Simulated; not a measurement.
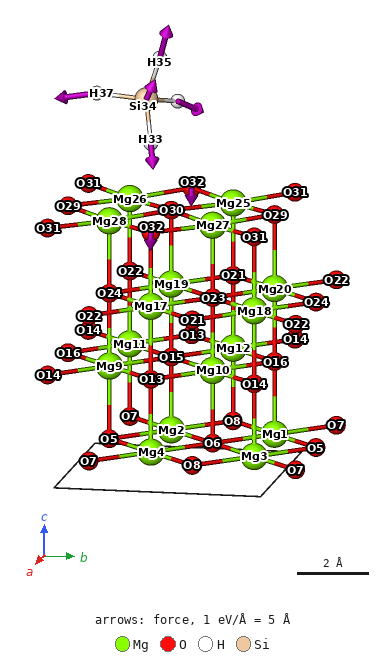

Starting geometry of a slab of composition Mg$_{16}$SiH$_{4}$O$_{16}$ (cut from the Fm-3m phase) with the computed forces as purple arrows. A ball-and-stick model of the cell of the calculation, outlined in the plane, without the vacuum (origin shifted), seen slightly off an axis.

Case: 1 SiH4 a cell, tilted, over a top O site. The slab is the (1 0 0) face of MgO with SiH4 on it. 16 atoms are held fixed.

Computed with DFT PBE+D3(BJ), scalar-relativistic, plane waves, PAW. (plane-wave cutoff 420 eV; k-point mesh 3 × 3 × 1; occupations gaussian; smearing width 0.05 eV; no spin polarisation; dipole correction; atoms relaxed in a fixed cell; force threshold 0.04 eV/Å; at most 100 steps)

Question: Is this structure relaxed? If not, where do the atoms go?

Answer: It isn't relaxed: the largest force vector, on an H atom, is 0.26 eV/Å. The final displacements have little in common with the starting forces (cosine between the two patterns −0.15). An H atom moves most: 1.76 Å at 56° to the normal (−c side). Largest moves by element: H 1.76 Å, Si 0.95 Å, Mg 0.01 Å, O 0.01 Å. The cell doesn't change. Some distances before and after: H–Mg 3.653 → 2.409 Å, H–Si 1.480 → 1.499 Å, Mg–O 2.141 → 2.133 Å. Among the angles between lasting bonds that change: H–Si–H 108.9° → 112.2°, H–Si–H 108.9° → 106.2°. After 19 geometry steps the energy has fallen by 0.220 eV per cell of the calculation. The largest force component goes from 0.25 to 0.0028 eV/Å. The forces were under the threshold at step 2, but the run went on from there. Cost: 17 min on 4 threads of Intel(R) Xeon(R) Processor @ 2.50GHz (Skylake/Cascade Lake) (shared host), peak memory 3.1 GiB.

Limits of the set-up: the periodic images lie only 6.0 Å apart, so the values are limited by the cell's size.
